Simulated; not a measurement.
# Zn2PHO5: field-gradient calculation (part 3 of 3)

Continued. System: Zn2PHO5 (Pnnm, 36 atoms in the cell). Method: DFT, PBE, plane waves, PAW, spin-polarised; cutoff 420 eV, 3×3×4 k-mesh, Fermi–Dirac smearing of 0.02 eV, collinear spins. The structure derives from a Materials Project entry. Some settings of this run were made unusual or wrong on purpose.

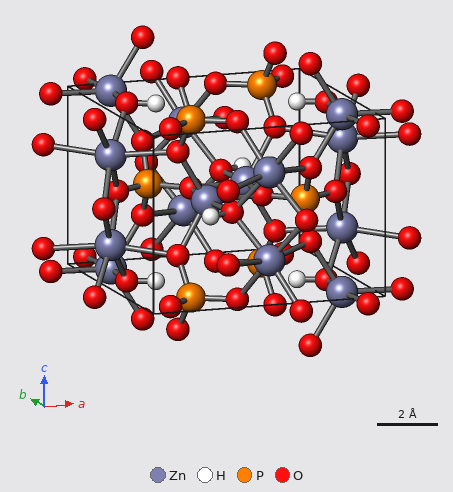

The structure (ball-and-stick view of the cell of the calculation, seen slightly off an axis; bonded neighbours outside the cell are drawn too).

File populations.tsv, continued:
```
24	O	1_2P	-	2.610888	2.610888
25	O	0_2S	-	0.876301	0.876301
25	O	1_2P	-	2.610888	2.610888
26	O	0_2S	-	0.876301	0.876301
26	O	1_2P	-	2.610888	2.610888
27	O	0_2S	-	0.876301	0.876301
27	O	1_2P	-	2.610888	2.610888
28	O	0_2S	-	0.876942	0.876942
28	O	1_2P	-	2.600834	2.600834
29	O	0_2S	-	0.876942	0.876942
29	O	1_2P	-	2.600834	2.600834
30	O	0_2S	-	0.876942	0.876942
30	O	1_2P	-	2.600834	2.600834
31	O	0_2S	-	0.876942	0.876942
31	O	1_2P	-	2.600834	2.600834
32	O	0_2S	-	0.877652	0.877652
32	O	1_2P	-	2.599245	2.599245
33	O	0_2S	-	0.877652	0.877652
33	O	1_2P	-	2.599245	2.599245
34	O	0_2S	-	0.877652	0.877652
34	O	1_2P	-	2.599245	2.599245
35	O	0_2S	-	0.877652	0.877652
35	O	1_2P	-	2.599245	2.599245
```

Outcome:

```csv
quantity,value
outcome,converged
space group (tolerance 0.01 Å),Pnnm (58)
electrons treated,240
free energy,−40999.4537 eV
Fermi energy,5.986 eV
gap on the k-point mesh,3.09 eV
net moment of the cell,0.00 μB
integrated absolute moment,0.00 μB
pressure,−0.08 GPa
field gradient V_zz (10²¹ V/m²),"Zn 7.50, Zn 7.50, Zn 7.50, Zn 7.50, Zn −4.75, Zn −4.75, Zn −4.75, Zn −4.75 (the first 8 of 36 sites)"
largest force (length of the vector),0.120 eV/Å
hardware,"1 thread of Intel Xeon (Granite Rapids), 64 GiB of memory available, shared host"
wall time,2.5 min
peak memory,1.7 GiB
```

The input was spoiled on purpose: a spin that needn't suit the system (`magnetization`). It hardly changed the energy here: the run converged to that of the sound run within 1 meV per atom. The program warns: starting moments were lost or changed.
